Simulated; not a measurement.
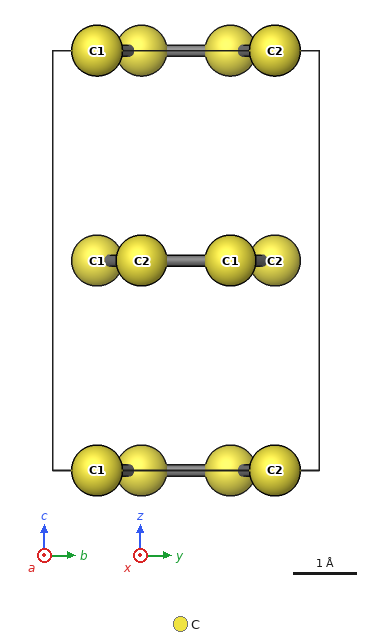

A crystal of C (Fmmm): the ratio of the cell's length along z to its lengths across, counted as 1 for the reference, is changed at fixed volume (a c/a path), with the atoms kept at their fractional coordinates. x, y and z are the Cartesian axes of the input. The picture shows the reference cell. A ball-and-stick model of the conventional cell (4 times the calculation's cell), repeated 1 × 1 × 1 with one cell outlined, seen along the a axis. Lengths and directions refer to the drawn axes.

All numbers below come from an electronic-structure code, DFT LDA, scalar-relativistic, plane waves, PAW. (plane-wave cutoff 420 eV; k-point mesh 14 × 14 × 14; occupations gaussian; smearing width 0.05 eV; no spin polarisation). Energies (free energies at the smearing named) are counted from the cell as listed in its source, which wasn't relaxed.

Input
```yaml
crystal:
  lattice:
    - [0.0, 2.127, 3.348]
    - [1.228, 0.0, 3.348]
    - [1.228, 2.127, 0.0]
  atoms:
    - { symbol: C, position: [0.16667, 0.83333, 0.16667] }
    - { symbol: C, position: [0.83333, 0.16667, 0.83333] }
basis:
  ecutwfc: 420
kpoints:
  mp_grid: { grid: [14, 14, 14] }
hamiltonian:
  xc: lda
scf:
  occupations: { method: gaussian, width: 0.05 }
output:
  forces: true
  stress: true
  eigenvalues: true
```

Run as
```bash
dft run input.yaml --threads 1 --pin off --max-ram 2560MiB --backend cpu --events-out ev --progress --plain --runs-dir out
```

### Predict the energy profile (the relative ratio: 0.80, 0.85, 0.92, 0.96, 1.00, 1.05, 1.10, 1.20, 1.30).

| axial ratio over its reference value | energy change (meV/atom) |
| --- | --- |
| 0.80 | 425 |
| 0.85 | 239 |
| 0.92 | 73 |
| 0.96 | 22 |
| 1.00 | 0 |
| 1.05 | 9 |
| 1.10 | 55 |
| 1.20 | 247 |
| 1.30 | 557 |

Of the computed points the lowest is at the relative ratio 1.00, 0 meV/atom. The end points stand at 425 meV/atom (0.80) and 557 meV/atom (1.30). The unrelaxed reference is under a pressure of −3.8 GPa. The distortion keeps the space group Fmmm. At the relative ratio 1.30 the cell of the drawing goes a 2.456 → 2.250 Å, b 4.254 → 3.898 Å, c 6.696 → 7.976 Å. The band gap on the mesh, 0.33 eV in the reference, closes at 0.80, 0.85, 0.92.

As a plot:

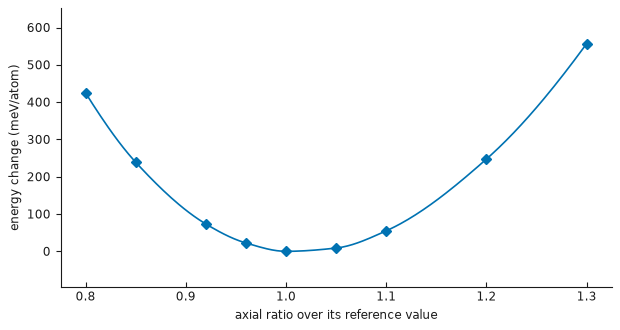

Limits of the set-up: without a dispersion correction the spacing of layers or molecules that only dispersion holds together is unreliable.

Time and hardware: 9 of the runs behind this (LDA single point; inputs of 2 atoms) took 7.2 to 10 s of wall time each (median 7.6 s), on one thread of Arm Neoverse N1. The hosts were shared, so the times are rough. The program was a development build.
